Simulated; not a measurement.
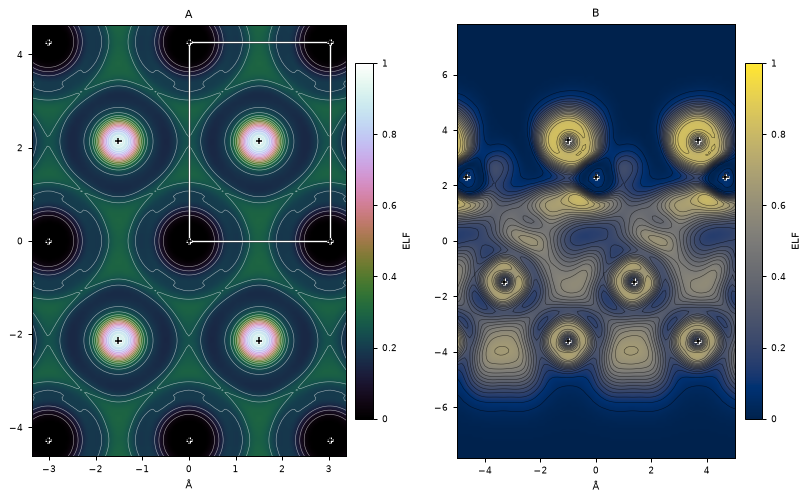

The ELF of 2 systems, each on a plane through atoms (crosses mark nuclei in the plane).

Level of theory: DFT PBE, scalar-relativistic, plane waves, PAW.

System 1: ZnCu, the (110) plane of the conventional cell. Space group Pm-3m; changed on purpose from its base cell (volume × 1.06); computed pressure about −6 GPa in this cell; computed without spin polarisation.

System 2: Al$_{6}$Ru$_{3}$F$_{2}$ (slab), the (100) plane of the calculation cell, a cut from vacuum to vacuum. Relaxed with some atoms or directions held in place (force components of up to 0.7 eV/Å remain); computed without spin polarisation.

```yaml
crystal:
  lattice:
    - [4.67158, 0.00000, 0.00000]
    - [-2.26877, 4.08367, 0.00000]
    - [0.00000, 0.00000, 24.16770]
  atoms:
    - { symbol: Al, position: [0.32901, 0.67099, 0.35171] }
    - { symbol: Al, position: [0.67099, 0.32901, 0.35171] }
    - { symbol: Ru, position: [0.00000, 0.00000, 0.35171] }
    - { symbol: Al, position: [0.67189, 0.85104, 0.45057] }
    - { symbol: Al, position: [0.32347, 0.18164, 0.44114] }
    - { symbol: Ru, position: [0.99079, 0.50237, 0.44090] }
    - { symbol: Al, position: [0.97460, 0.20300, 0.59672] }
    - { symbol: Al, position: [0.15363, 0.78971, 0.53069] }
    - { symbol: Ru, position: [0.45394, 0.45025, 0.53282] }
    - { symbol: F, position: [0.67476, 0.31975, 0.60469] }
    - { symbol: F, position: [0.95337, 0.97870, 0.65155] }
```

Which map belongs to which system?

Panel A is system 1, ZnCu: the plane holds Zn and Cu. Zn–Cu (2.62 Å): the ELF is about 0.25 at the midpoint: no shared electron pair shows on this line. Panel B is system 2, Al$_{6}$Ru$_{3}$F$_{2}$: the plane holds Ru, Al and F. Al–F (1.66 Å): the ELF peaks at about 0.80 in the valence shell of F, 0.6 Å from its nucleus, and is about 0.75 at the midpoint.

Wall times: PBE single point (2 atoms), 3.9 s on one thread of Arm Neoverse V2; PBE relaxation (11 atoms), 37 min on 2 threads of Intel Xeon at 2.5 GHz (Skylake/Cascade Lake). Launch command of the longer: `dft run input.yaml --threads 2 --pin off --max-ram 5120MiB --backend cpu --events-out ev --progress --plain --runs-dir out`. The times give a sense of scale, and aren't a controlled comparison. The hosts were shared, and the program was a development build.
